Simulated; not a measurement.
SnO₂: several calculations on one system

Part 1: Relaxation

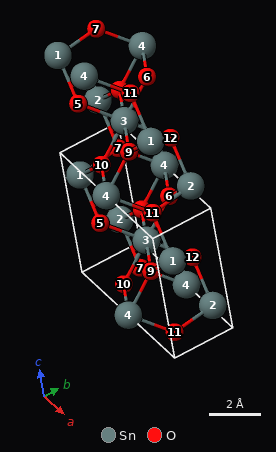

A crystal of SnO$_{2}$ (set up in P4_2/mnm), before the relaxation. A ball-and-stick model of the cell of the calculation, repeated 1 × 1 × 2 with one cell outlined, seen slightly off an axis.

Case: volume × 0.97, shape and atoms relaxed.

These are results of an electronic-structure code, DFT PBE, scalar-relativistic, plane waves, PAW, not measurements.

Input file:
```yaml
crystal:
  lattice:
    - [-3.2055522311, 3.3790034839, 3.3790316005]
    - [3.2055522311, -3.3790034839, 3.3790316005]
    - [3.2055522311, 3.3790034839, -3.3790316005]
  atoms:
    - { symbol: Sn, position: [0.9999993208, 0.2499993208, 0.75] }
    - { symbol: Sn, position: [6.792e-07, 0.7500006792, 0.25] }
    - { symbol: Sn, position: [0.5, 0.5, 0.5] }
    - { symbol: Sn, position: [0.5, 0.0, 0.0] }
    - { symbol: O, position: [0.1934204951, 0.193421087, 0.5000005919] }
    - { symbol: O, position: [0.693424461, 0.7500021009, 0.9434223601] }
    - { symbol: O, position: [0.1934204951, 0.6934199032, 0.9999994081] }
    - { symbol: O, position: [0.3065797408, 0.7500021009, 0.5565776399] }
    - { symbol: O, position: [0.6934202592, 0.2499978991, 0.4434223601] }
    - { symbol: O, position: [0.306575539, 0.2499978991, 0.0565776399] }
    - { symbol: O, position: [0.8065795049, 0.3065800968, 5.919e-07] }
    - { symbol: O, position: [0.8065795049, 0.806578913, 0.4999994081] }
basis:
  ecutwfc: 420
kpoints:
  mp_grid: { grid: [6, 6, 6] }
hamiltonian:
  xc: pbe
scf:
  occupations: { method: gaussian, width: 0.02 }
output:
  forces: true
  stress: true
  eigenvalues: true
relax:
  adjacent_minimum: "off"
  f_tol: 0.01
  max_steps: 30
  cell: { stress_tol: 0.1, fix: [volume] }
```

Run as
```bash
dft run input.yaml --threads 2 --pin off --max-ram 5120MiB --backend cpu --events-out ev --progress --plain --runs-dir out
```

What does the optimiser find from here?

The energy falls by 0.5 meV per atom in 3 accepted moves (4 points after the start). Largest force component: 0.11 eV/Å at the start, 0.00054 eV/Å at the end. The pressure goes from 5.96 to 5.56 GPa. The SCF was repeated once at an unchanged geometry on a basis and grid sized afresh for the cell, which shifted the energy by less than 0.05 meV per atom at most. The atoms keep their places relative to the cell (all moves are under 0.005 Å). The drawn cell changes at constant volume: a = b = c 5.754 → 5.753 Å (0.0 %), α 112.3° → 111.9°, β 108.1° → 108.3°, γ 108.1° → 108.3°. Among the contacts that change: Sn1–O10 2.072 → 2.063 Å, Sn1–O11 2.068 → 2.075 Å. The space group stays P4_2/mnm (No. 136).

Part 2: Relaxation

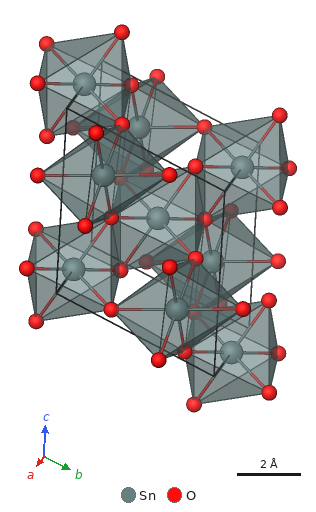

This is the input geometry for a relaxation of a crystal of SnO2 (set up in P4_2/mnm). A polyhedral model of the cell of the calculation, seen slightly off an axis.

Case: volume × 1.06, shape and atoms relaxed.

Method: DFT PBE, scalar-relativistic, plane waves, PAW.

The input:
```yaml
crystal:
  lattice:
    - [-3.2849008546, 3.4893749024, 3.4893777084]
    - [3.2849008546, -3.4893749024, 3.4893777084]
    - [3.2849008546, 3.4893749024, -3.4893777084]
  atoms:
    - { symbol: Sn, position: [1.0, 0.25, 0.75] }
    - { symbol: Sn, position: [0.0, 0.75, 0.25] }
    - { symbol: Sn, position: [0.5, 0.5, 0.5] }
    - { symbol: Sn, position: [0.5, 0.0, 0.0] }
    - { symbol: O, position: [0.1926562006, 0.1926562006, 0.5] }
    - { symbol: O, position: [0.6926560848, 0.75, 0.9426560848] }
    - { symbol: O, position: [0.1926562006, 0.6926562006, 1.0] }
    - { symbol: O, position: [0.3073439152, 0.75, 0.5573439152] }
    - { symbol: O, position: [0.6926560848, 0.25, 0.4426560848] }
    - { symbol: O, position: [0.3073439152, 0.25, 0.0573439152] }
    - { symbol: O, position: [0.8073437994, 0.3073437994, 0.0] }
    - { symbol: O, position: [0.8073437994, 0.8073437994, 0.5] }
basis:
  ecutwfc: 420
kpoints:
  mp_grid: { grid: [6, 6, 6] }
hamiltonian:
  xc: pbe
scf:
  occupations: { method: gaussian, width: 0.02 }
output:
  forces: true
  stress: true
  eigenvalues: true
  write_density: true
  write_potential: true
  elf: true
  volumetric_format: npy
relax:
  adjacent_minimum: "off"
  f_tol: 0.01
  max_steps: 30
  cell: { stress_tol: 0.1, fix: [volume] }
```

Launched with:
```bash
dft run input.yaml --threads 2 --pin off --max-ram 5120MiB --backend cpu --events-out ev --progress --plain --runs-dir out
```

> Predict the outcome.

The energy falls by 0.7 meV per atom in 3 accepted moves (4 points after the start). Largest force component: 0.11 eV/Å at the start, 0.00076 eV/Å at the end. Pressure: −8.76 GPa at the start and −8.21 GPa at the end. The SCF was repeated once at an unchanged geometry on a basis and grid sized afresh for the cell, which shifted the energy by less than 0.05 meV per atom at most. The largest moves relative to the cell, 0.007 Å, are those of 8 atoms (O5, O6, O7, O8 and others). O9 goes along [−1 0 −1]. Sn stays in place. The drawn cell changes at constant volume: a = b = c 5.928 → 5.930 Å (0.0 %), α 112.7° → 113.2°, β 107.9° → 107.6°, γ 107.9° → 107.6°. Among the contacts that change: Sn1–O10 2.145 → 2.158 Å, Sn1–O11 2.123 → 2.113 Å. The space group stays P4_2/mnm (No. 136). The run took 51 s on 2 threads of Arm Neoverse V1, with other jobs on the host, peak memory 0.59 GiB.

Part 3: A change

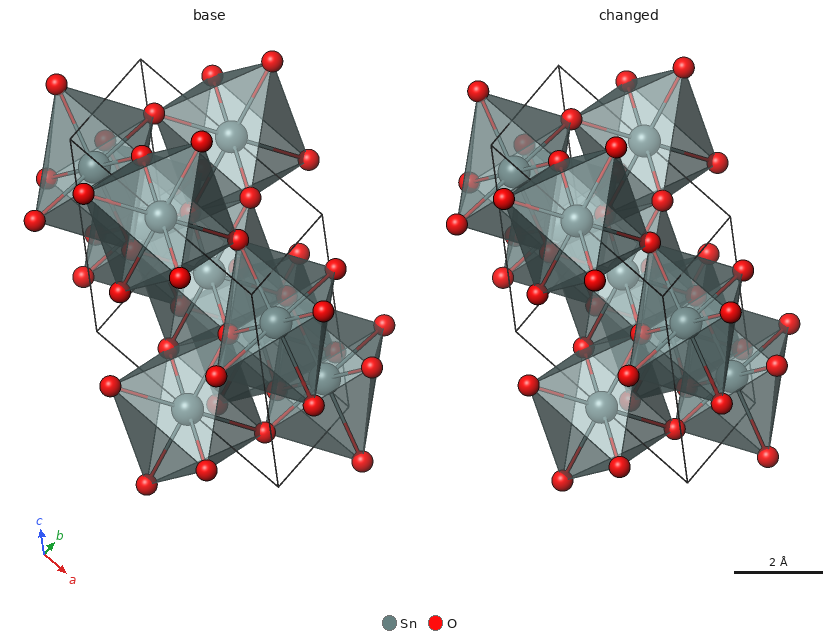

Left: a crystal of SnO₂ (set up in P4_2/mnm). Right: the same structure after one change, at the same scale. The picture is a polyhedral view of the cell of the calculation, seen slightly off an axis.

Method: DFT PBE, scalar-relativistic, plane waves, PAW. Set-up: plane-wave cutoff 420 eV; k-point mesh 6 × 6 × 6; occupations gaussian; smearing width 0.02 eV; no spin polarisation.

### What distinguishes the right structure from the left one?

The volume is changed by −12.0 %. The cell's shape and the atoms are relaxed at that volume.

### And its effect?

Cell: a = b = c 5.813 → 5.568 Å (−4.2 %), α 112.3° → 110.8°, β 108.1° → 108.8°, γ 108.1° → 108.8°. Volume −12.0 %. The largest moves relative to the cell, 0.009 Å, are those of O atoms. Sn stays in place. Near-neighbour distances before and after: O–Sn 2.091 → 1.978 to 2.023 Å. The space group stays P4_2/mnm (No. 136). The energy rises by 124 meV per atom. Pressure: 0.0 GPa before, 30.0 GPa after.
